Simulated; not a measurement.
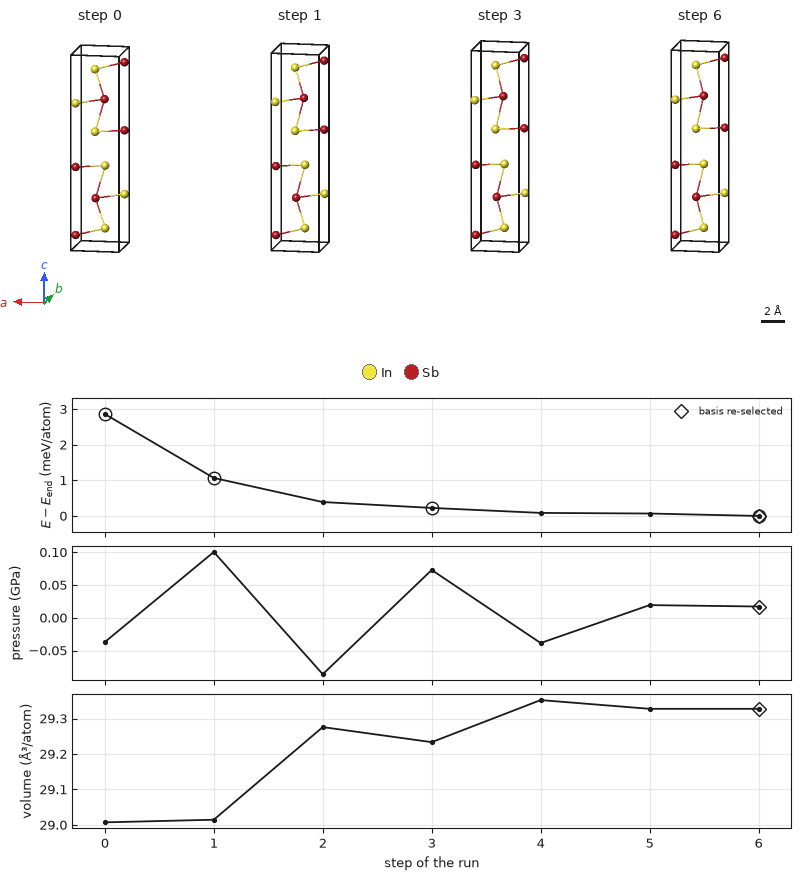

Frames of a relaxation of crystalline InSb (built on the database_63 type), marked on the history of the run. A ball-and-stick model of the cell of the calculation, seen from a free direction.

Case: structure listed in a database for this formula (Cmcm, No. 63).

Computed with DFT PBE, scalar-relativistic, plane waves, PAW. (plane-wave cutoff 420 eV; k-point mesh 8 × 8 × 2; occupations gaussian; smearing width 0.1 eV; no spin polarisation; cell and atoms relaxed; force threshold 0.01 eV/Å; at most 80 steps)

Describe the path.

The largest moves relative to the cell, 0.11 Å, are those of In atoms. Largest moves by element: In 0.11 Å, Sb 0.08 Å. Cell: a = b 4.398 → 4.369 Å (−0.7 %), c 18.017 → 18.445 Å (+2.4 %), γ 92.6° → 91.4°. Volume +1.1 %. Among the contacts that change: In–Sb 3.219 → 3.147 Å, In–Sb 3.163 → 3.106 Å, In–Sb 3.194 → 3.147 Å, In–Sb 3.296 → 3.335 Å. Bond angles that change, for instance: In–Sb–In 140.4° → 147.8°, In–Sb–Sb 141.3° → 148.0°, Sb–In–Sb 143.8° → 150.1°. The space group stays Cmcm (No. 63). Over 5 accepted moves (6 points after the start) the energy falls by 2.9 meV per atom. The largest force component goes from 0.055 to 0.0056 eV/Å. The pressure goes from −0.04 to 0.02 GPa. At 1 point the geometry stayed and the basis and grid were re-selected for the new cell (energy shift of 0.1 meV per atom at most each time). Energy changes below include the shifts from bases selected anew. From step 0 to 1: Sb atoms move most (0.06 Å), energy −1.8 meV per atom. From step 1 to 3: In atoms move most (0.07 Å), volume +0.8 %, energy −0.8 meV per atom. From step 3 to 6: Sb atoms move most (0.06 Å), volume +0.3 %, energy −0.2 meV per atom.

The PBE cell relaxation behind this (12 atoms in its input) needed 5.7 min of wall time on one thread of Intel Xeon 6975P-C (Granite Rapids), with a peak memory of 1.3 GiB. Command: `dft run input.yaml --threads 1 --pin off --max-ram 2560MiB --backend cpu --events-out ev --progress --plain --runs-dir out`. The host was shared with other jobs. The program was a development build.
